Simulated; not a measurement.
Cell and atoms:

```xyz
7
Lattice="5.1149 0.0000 0.0000 -2.5574 4.4296 0.0000 0.0000 0.0000 4.7492" Properties=species:S:1:pos:R:3 pbc="T T T"
Ti    4.2680    1.4668    3.5132
Ti    1.6937    0.0000    3.5132
Ti    1.7106    2.9628    3.5132
Ti    3.4211    0.0000    1.2361
Ti   -1.7106    2.9628    1.2361
Ti    0.8469    1.4668    1.2361
O     0.0000    0.0000    0.0000
```

> Before looking at a picture, describe the arrangement of atoms.

The formula is Ti6O. It takes space group P-31m (No. 162) on a primitive hexagonal lattice. Content of the cell: 6 Ti, 1 O (Z = 1). Taking every contact within bonding distance, one finds Ti 13 and O 6.

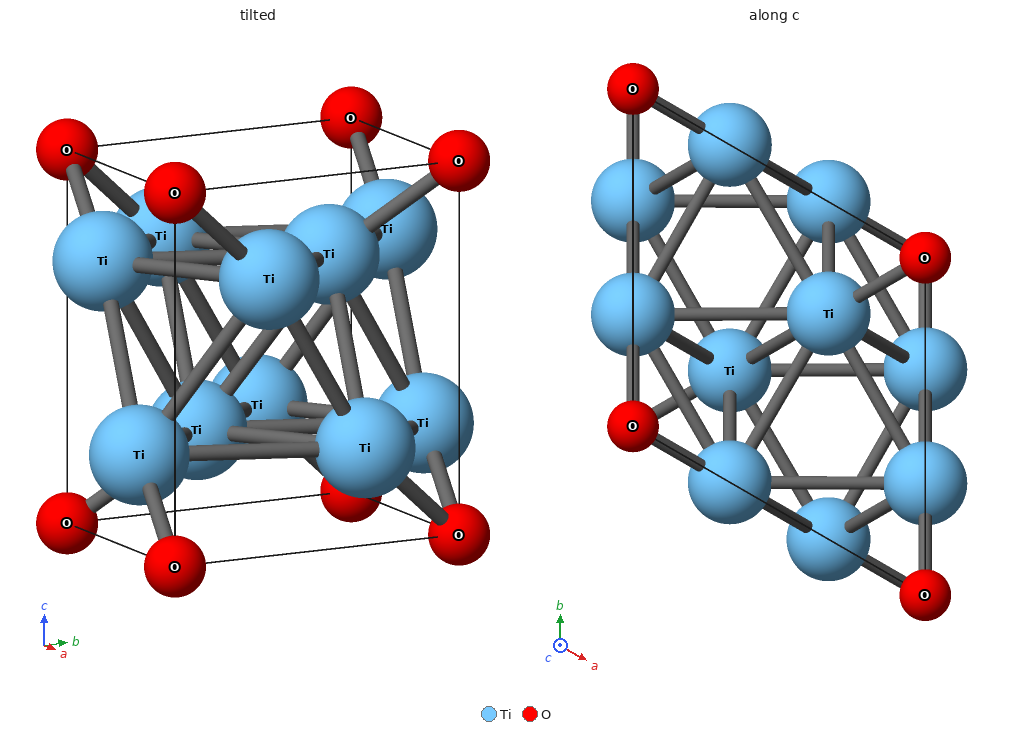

Structure drawing (ball-and-stick), viewed slightly off an axis and along the c axis. Atoms at the boundary of the conventional unit cell (the box) are drawn once for each face, edge or corner they touch.

The initial geometry was a structure based on an entry of the Crystallography Open Database. Earlier steps of the study, as a rule a relaxation of our own, may have changed the cell and positions, so they can lie some per cent off the listed ones. A calculation with the program used it as input.

Time and hardware: a run of the PBE single point behind this (7 atoms in its input) took 31 s of wall time on 2 threads of Intel Xeon Platinum 8488C (Sapphire Rapids), with a peak memory of 0.94 GiB. The host was shared, so the time is rough. The program was a development build.
